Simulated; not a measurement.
**Single-point calculation, with input and output: W₄CS₈O (part 2 of 2)**

Continued. System: W₄CS₈O (slab, 14 atoms in the cell). Method: DFT PBE+D3(BJ), scalar-relativistic, plane waves, PAW, PAW set soft_1, no spin polarisation; cutoff 420 eV, 6×6×1 k-mesh, Gaussian smearing of 0.05 eV. The structure derives from an entry of the Crystallography Open Database.

### Output, continued
```
  k-point 0: bands = ["-75.2289", "-75.1694", "-75.1269", "-75.0565", "-39.6781", "-39.6254", "-39.6165", "-39.4751", "-39.4269", "-39.4122", "-39.3824", "-39.3595", "-39.3217", "-39.2964", "-39.2401", "-39.2316", "-21.7662", "-17.4406", "-15.7367", "-14.2427", "-13.9205", "-13.9071", "-13.8253", "-13.6952", "-13.3699", "-10.7632", "-8.4622", "-8.1845", "-7.9993", "-7.6093", "-7.0181", "-6.9599", "-6.6058", "-6.3845", "-5.8011", "-5.4286", "-5.2553", "-5.1884", "-4.9310", "-4.8114", "-4.3202", "-4.2908", "-3.9239", "-3.6891", "-3.4000", "-3.3579", "-3.0877", "-3.0525", "-2.7319", "-2.6830", "-2.5640", "-2.4181", "-2.2628", "-2.2188", "-1.7767", "-1.3409", "-0.2807", "-0.1257", "1.6043", "1.6423", "1.6575", "1.6836", "1.7113", "1.7494", "1.8953", "2.1429", "2.1841", "2.3949", "2.5927", "2.7264", "2.8117"]
  k-point 1: bands = ["-75.2287", "-75.1695", "-75.1268", "-75.0567", "-39.6605", "-39.6131", "-39.6001", "-39.4712", "-39.4296", "-39.4134", "-39.3948", "-39.3636", "-39.3247", "-39.3001", "-39.2593", "-39.2381", "-21.7653", "-17.4197", "-15.6573", "-14.2884", "-13.9823", "-13.9295", "-13.8694", "-13.6902", "-13.3950", "-10.7451", "-8.3492", "-7.9726", "-7.8456", "-7.5232", "-6.9361", "-6.8952", "-6.6400", "-6.3248", "-5.7544", "-5.3595", "-5.2192", "-5.1506", "-5.0630", "-4.8809", "-4.5814", "-4.2273", "-3.9182", "-3.8578", "-3.6288", "-3.4267", "-3.2571", "-3.1122", "-3.0073", "-2.8199", "-2.6238", "-2.5179", "-2.2505", "-2.0175", "-1.7792", "-1.3757", "-0.3074", "-0.1562", "1.2006", "1.4600", "1.5459", "1.5759", "1.6362", "1.7562", "1.8682", "2.0595", "2.1318", "2.3831", "2.5635", "2.7049", "2.9107"]
  k-point 2: bands = ["-75.2284", "-75.1696", "-75.1268", "-75.0569", "-39.6182", "-39.5844", "-39.5588", "-39.4610", "-39.4377", "-39.4293", "-39.4108", "-39.3814", "-39.3407", "-39.3098", "-39.2898", "-39.2525", "-21.7637", "-17.3784", "-15.4248", "-14.5466", "-14.1039", "-13.9512", "-13.8874", "-13.6819", "-13.4339", "-10.7069", "-8.1102", "-7.5098", "-7.4376", "-7.2808", "-6.8468", "-6.7497", "-6.6570", "-6.0772", "-5.6134", "-5.4769", "-5.3264", "-5.2234", "-5.1548", "-5.0619", "-4.8811", "-4.3878", "-4.1703", "-4.1318", "-4.0266", "-3.6252", "-3.5321", "-3.1682", "-3.0894", "-2.9768", "-2.7596", "-2.5226", "-2.1746", "-2.0226", "-1.8549", "-1.4739", "-0.4348", "-0.2321", "0.6613", "1.0324", "1.3629", "1.4005", "1.4465", "1.8074", "1.8555", "2.0323", "2.1111", "2.2019", "2.5397", "2.6468", "2.8976"]
  k-point 19: bands = ["-75.2285", "-75.1688", "-75.1276", "-75.0568", "-39.6271", "-39.5279", "-39.5111", "-39.4835", "-39.4472", "-39.4353", "-39.3941", "-39.3907", "-39.3575", "-39.3526", "-39.2945", "-39.2554", "-21.7603", "-17.3972", "-15.0688", "-14.8740", "-14.0747", "-14.0398", "-13.8533", "-13.7916", "-13.3651", "-10.7172", "-7.5806", "-7.4946", "-7.3149", "-6.9727", "-6.9240", "-6.6534", "-6.6135", "-6.1579", "-5.8851", "-5.6204", "-5.5446", "-5.2901", "-5.2199", "-4.9071", "-4.8714", "-4.5372", "-4.3937", "-4.1383", "-4.1310", "-3.6234", "-3.5570", "-3.4102", "-3.2370", "-2.8835", "-2.6508", "-2.4030", "-2.3174", "-2.0148", "-1.7342", "-1.4120", "-0.4385", "-0.2431", "0.0881", "0.9652", "1.2032", "1.3269", "1.3680", "1.5955", "1.7831", "2.0683", "2.1143", "2.1314", "2.4468", "2.7325", "2.9749"]
```

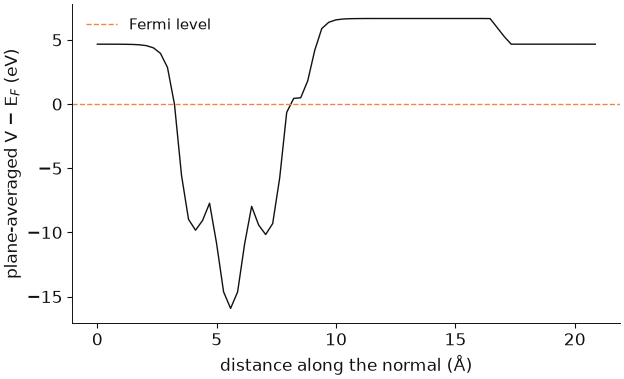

Plane average of the electrostatic potential energy of an electron across the cell, from the Fermi level. The vacuum level lies 6.67 eV above the Fermi level on the upper side and 4.67 eV on the lower.

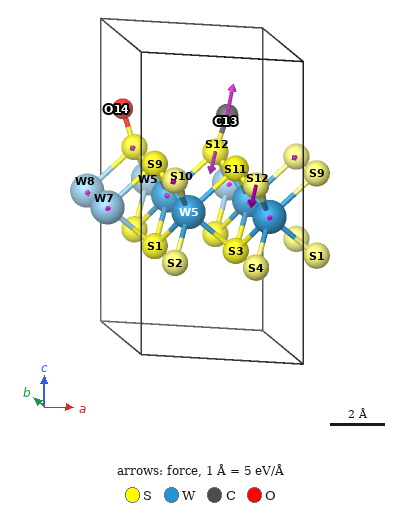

Forces on the atoms as pink arrows (ball-and-stick view of the cell of the calculation, with the vacuum cut short, seen slightly off an axis; neighbours outside the cell are drawn fainter; atoms are numbered from 1 in the order of the input); the smallest are left out. The largest act on C13 (6.34 eV/Å); S12 (4.76 eV/Å). The geometry is not a stationary point of this energy.

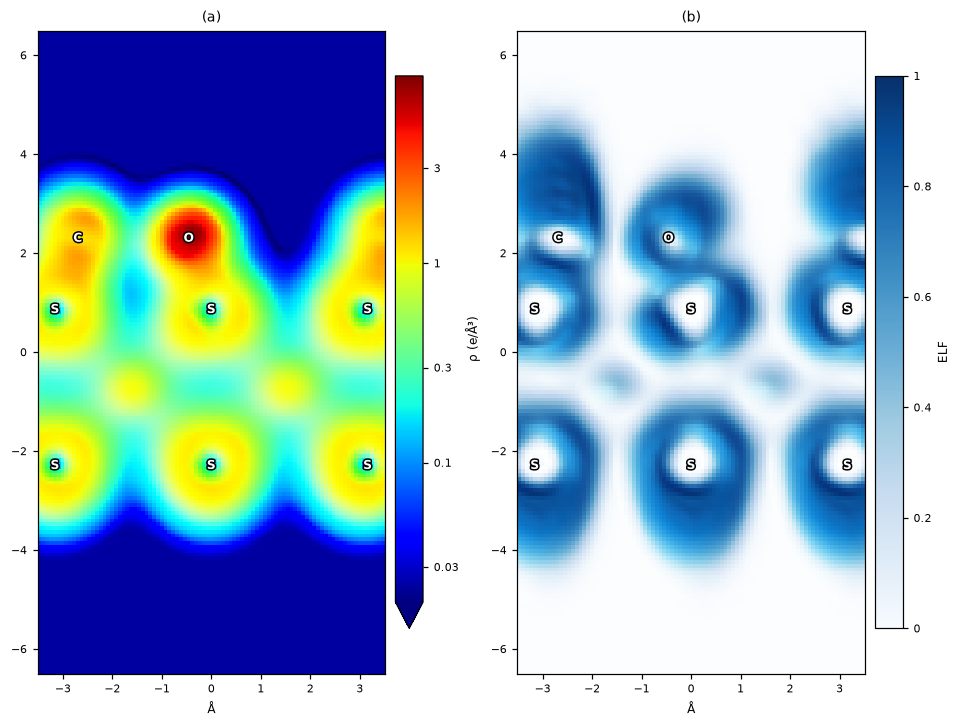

(a) valence charge density (pseudo); (b) ELF on the (010) plane of the calculation cell, a cut from vacuum to vacuum. The section cuts through S, C and O sites. C–S (1.51 Å): the density is about 2 e/Å³ at the midpoint; the ELF peaks at about 0.85 between the atoms (a covalent bond). S–O (1.51 Å): ρ at the midpoint is about 2 e/Å³; the ELF peaks at about 0.80 between the atoms (a shared but strongly polarised pair). The density dies away to nearly zero in the vacuum. The fields are those of the smooth PAW valence density.

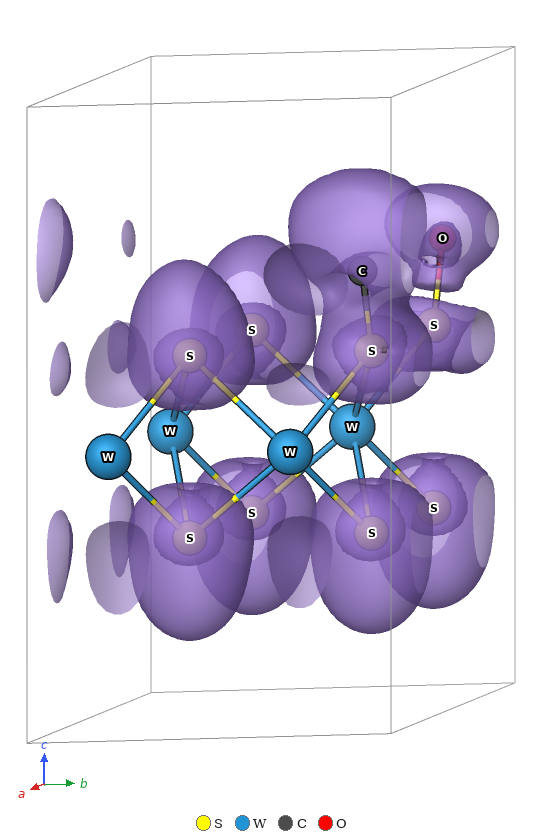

Isosurface of the ELF at 0.7 (purple), seen slightly off an axis. Only the valence region is drawn (cores and ρ < 0.01 e/Å³ removed). Sticks mark near contacts. Profiles from the grid: C–S (1.51 Å): the ELF peaks at about 0.85 between the atoms (a shared electron pair). S–O (1.51 Å): the ELF peaks at about 0.80 between the atoms (a polar covalent bond).

The run was set up as follows.

### Input file
```yaml
crystal:
  lattice:
    - [6.3190913775, 1.0e-10, 0.0]
    - [-3.1595456888, 5.4724936617, 0.0]
    - [0.0, 0.0, 21.1521285952]
  atoms:
    - { symbol: S, position: [0.1666666667, 0.3333333333, 0.1891062633] }
    - { symbol: S, position: [0.1666666667, 0.8333333333, 0.1891062633] }
    - { symbol: S, position: [0.6666666667, 0.3333333333, 0.1891062633] }
    - { symbol: S, position: [0.6666666667, 0.8333333333, 0.1891062633] }
    - { symbol: W, position: [0.3333333333, 0.1666666667, 0.2636171675] }
    - { symbol: W, position: [0.3333333333, 0.6666666667, 0.2636171675] }
    - { symbol: W, position: [0.8333333333, 0.1666666667, 0.2636171675] }
    - { symbol: W, position: [0.8333333333, 0.6666666667, 0.2636171675] }
    - { symbol: S, position: [0.1666666667, 0.3333333333, 0.3381280784] }
    - { symbol: S, position: [0.1666666667, 0.8333333333, 0.3381280784] }
    - { symbol: S, position: [0.6666666667, 0.3333333333, 0.3381280784] }
    - { symbol: S, position: [0.6666666667, 0.8333333333, 0.3381280784] }
    - { symbol: C, position: [0.7395051203, 0.8333333333, 0.4062063332] }
    - { symbol: O, position: [1.093828213, 0.8333333333, 0.4062063332] }
basis:
  ecutwfc: 420
kpoints:
  mp_grid: { grid: [6, 6, 1] }
hamiltonian:
  xc: pbe
  pseudopotentials: { kind: paw, paw: { folder: soft_1 } }
  dispersion: d3bj
scf:
  occupations: { method: gaussian, width: 0.05 }
output:
  forces: true
  eigenvalues: true
  write_density: true
  write_potential: true
  elf: true
  volumetric_format: npy
efield:
  axis: 3
  dipole_correction: true
  ramp_width: 0.04
```

Launched with:
```bash
dft run input.yaml --threads 2 --pin off --max-ram 6144MiB --backend cpu --events-out ev --progress --plain --runs-dir out
```

### Summary

| quantity | value |
| --- | --- |
| outcome | converged |
| electrons treated | 114 |
| free energy | −49582.8832 eV |
| work function, top face | 6.67 eV |
| work function, bottom face | 4.67 eV |
| Fermi energy | −0.295 eV |
| gap on the k-point mesh | none (metallic) |
| work function (upper face) | 6.67 eV |
| largest force (length of the vector) | 6.339 eV/Å |
| hardware | 2 threads of Intel Xeon (Granite Rapids), 32 GiB of memory available, shared host |
| wall time | 38 s (CPU time 76 s) |
| peak memory | 1.4 GiB |

### Remarks

Warnings of the run: the exchange-correlation potential is rough where the density is thin. Spin–orbit coupling is left out, which matters for W.
